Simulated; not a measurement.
System: TiMo$_{12}$Se$_{26}$ (cell with a defect).

```
Ti Mo Se
1.0
     4.98144   -4.79339    7.49575
     1.66048    6.71075    7.49575
    -6.64192   -1.91736    7.49575
Ti Mo Se
1 12 26
Direct
  0.89756 0.74371 0.35910
  0.66215 0.66758 0.67064
  0.13057 0.82249 0.04726
  0.58572 0.97672 0.43787
  0.82143 0.05526 0.12369
  0.28204 0.20507 0.51315
  0.97633 0.43187 0.59211
  0.35891 0.89776 0.74358
  0.05161 0.12819 0.82045
  0.51407 0.28136 0.20498
  0.74344 0.36023 0.89674
  0.20910 0.50831 0.28297
  0.43520 0.58960 0.97561
  0.63851 0.48466 0.10005
  0.41024 0.40569 0.40822
  0.86880 0.56262 0.79102
  0.32948 0.71495 0.17800
  0.55953 0.79284 0.87178
  0.02331 0.94751 0.25053
  0.71646 0.17563 0.33033
  0.10136 0.63515 0.48485
  0.78899 0.86946 0.56290
  0.25488 0.02430 0.94498
  0.48344 0.10103 0.63969
  0.94668 0.25639 0.02107
  0.17815 0.32959 0.71642
  0.48998 0.33613 0.95152
  0.26106 0.25649 0.25896
  0.72074 0.41456 0.64301
  0.18147 0.56689 0.02994
  0.41034 0.64358 0.72260
  0.87593 0.80019 0.10321
  0.56840 0.02762 0.18227
  0.95404 0.48783 0.33747
  0.64168 0.72209 0.41558
  0.10560 0.87502 0.79572
  0.33418 0.95175 0.49041
  0.79742 0.10722 0.87187
  0.02887 0.18033 0.56714
```

Spin-polarised.

All numbers below come from DFT PBE, scalar-relativistic, plane waves, PAW.

What can the converged valence pseudo-density and electron localisation function tell about the bonding?

Answer. Mo–Se (2.55 Å): ρ is about 0.51 e/Å³ halfway; the ELF is about 0.50 at the midpoint.

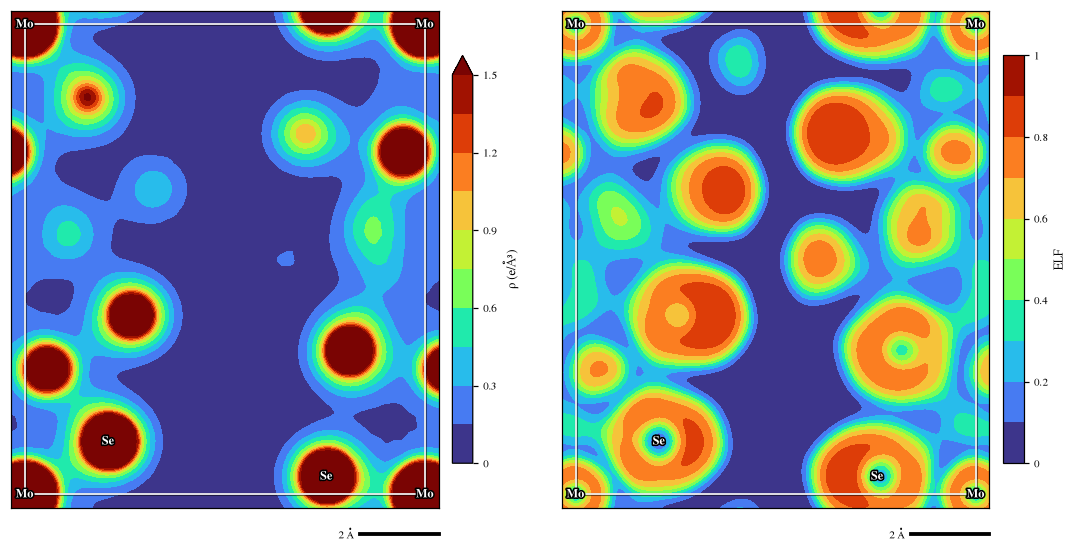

Computed valence pseudo-density and electron localisation function on the (101) plane of the calculation cell, in this order. Atoms just off the plane (Mo, 0.6 Å away and Se, 0.4 Å away) can leave unmarked features too.

Time and hardware: the PBE relaxation behind this (39 atoms in its input) took 12 min on 4 threads of Arm Neoverse V2, with a peak memory of 5.9 GiB. The command was `dft run input.yaml --threads 4 --pin off --max-ram 10240MiB --backend cpu --events-out ev --progress --plain --runs-dir out`. The host was shared, and the program was a development build.
